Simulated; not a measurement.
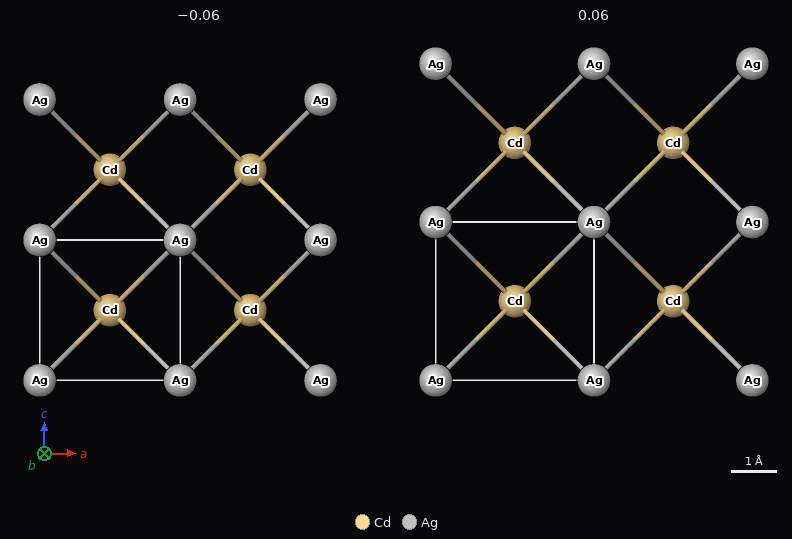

Crystalline CdAg (set up in Pm-3m), under equal strain along all axes (cell held, atoms fixed by symmetry), with energies (extrapolated to zero smearing) counted from the relaxed crystal, which is the row at zero. The picture shows the first and the last member. A ball-and-stick model of the cell of the calculation, repeated 2 × 1 × 2 with one cell outlined, seen along the b axis.

Computed with an electronic-structure code: DFT PBE, scalar-relativistic, plane waves, PAW. (plane-wave cutoff 420 eV; k-point mesh 12 × 12 × 12; occupations gaussian; smearing width 0.1 eV; no spin polarisation)

```json
{"strain": "−0.06", "energy (meV/atom)": "195.09", "a (Å)": "3.185"}
{"strain": "−0.04", "energy (meV/atom)": "78.31", "a (Å)": "3.252"}
{"strain": "−0.02", "energy (meV/atom)": "?", "a (Å)": "?"}
{"strain": "0.0", "energy (meV/atom)": "0.00", "a (Å)": "3.388"}
{"strain": "0.02", "energy (meV/atom)": "14.99", "a (Å)": "3.456"}
{"strain": "0.04", "energy (meV/atom)": "54.19", "a (Å)": "3.523"}
{"strain": "0.06", "energy (meV/atom)": "111.20", "a (Å)": "3.591"}
```

**One row is withheld. What does the calculation give there?**

A parabola through three neighbouring rows (−0.06, −0.04, 0.0) gives, with Lagrange weights, (−0.3333)(195.09) + (1.0000)(78.31) + (0.3333)(0.00) = 13.29 meV/atom. The calculation gives 17.59 meV/atom (a = 3.320 Å). The estimate is 4.30 meV/atom too low. From the first member to the last: Ag–Cd 2.758 → 3.110 Å.

The whole series:

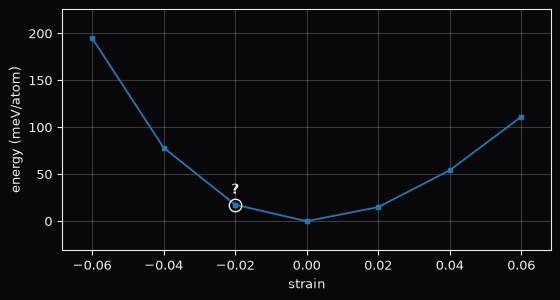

Time and hardware: 7 of the runs behind this (PBE single point; inputs of 2 atoms) needed 2.1 to 3.6 s of wall time each (median 2.5 s), on one thread (processor not recorded). The program was a development build.
